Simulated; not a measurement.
```xyz
6
Lattice="2.5022 0.0000 0.0000 -1.2511 2.1670 0.0000 0.0000 0.0000 10.1188" Properties=species:S:1:pos:R:3 pbc="T T T"
N     1.2511    0.7223    0.0058
N     0.0000    1.4447    3.3787
N     0.0000    0.0000    6.7517
B     0.0000    0.0000    0.0033
B     1.2511    0.7223    3.3762
B     0.0000    1.4447    6.7492
```

Space group R3m; a cell that goes back to a database of computed crystals (as listed there, or changed since), not necessarily the ambient phase; computed pressure about −4 GPa in this cell.

Method: Kohn-Sham DFT of a periodic cell, PBEsol0, built-in PAW.

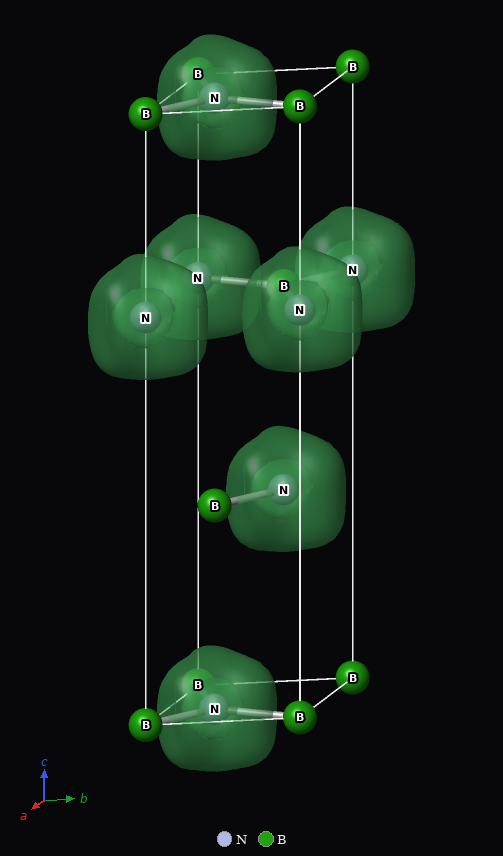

BN. Isosurface of the electron localisation function at 0.7 (green), seen slightly off an axis. Only the valence region is drawn (cores and ρ < 0.01 e/Å³ removed). Sticks mark near contacts.

In a PAW calculation such maps are meaningful between the atoms, not at the nuclei.

### Identify the bonds, lone pairs and shells in this picture.

The ELF exceeds this value in three regions on N in which the atom's valence shell and bonds are merged, counted in one cell of 6 atoms. Regions shared between cells count once. Profiles from the grid: B–N (1.44 Å): the ELF peaks at about 0.95 between the atoms; a polar covalent bond.

Timing: a run of the PBEsol0 band structure behind this (2 atoms in its input) took 57 s on 2 threads of Arm Neoverse V2, with a peak memory of 0.62 GiB. The command was `dft run input.yaml --threads 2 --pin off --max-ram 5632MiB --backend cpu --events-out ev --progress --plain --runs-dir out`. The host was shared with other jobs. The program was a development build.
